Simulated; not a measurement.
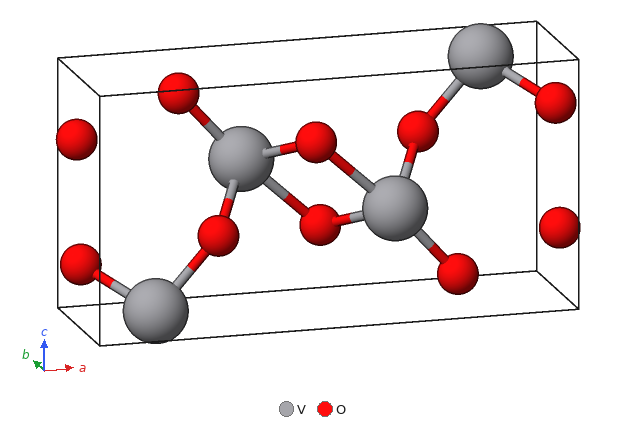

We look at a ball-and-stick model of the crystal slightly off an axis. The conventional unit cell is outlined; an atom on or near a face, edge or corner is repeated at each equivalent position.

Lattice: a = 9.313 Å, b = 2.821 Å, c = 4.832 Å, α = 90.00°, β = 90.00°, γ = 90.00°.

**Determine the stoichiometry.**

VO2. The cell holds 4 V, 8 O, counting shared atoms by their share.

**Which space group does it belong to?**

Pnma (No. 62), with V on 4c, O on 4c and O on 4c.

**What extended units do the bonds make?**

The bonds build a three-dimensional framework.

The structure comes from a structure based on an entry of the Crystallography Open Database. The cell was then strained or its atoms displaced on purpose. It was set up as input for a calculation with the program.

Timing: the PBE fixed-volume relaxation behind this (12 atoms in its input) was stopped at its time limit after 4.6 min of wall time on 2 threads of Intel Xeon 6975P-C (Granite Rapids), with a peak memory of 1.3 GiB. The host was shared, and the program was a development build.
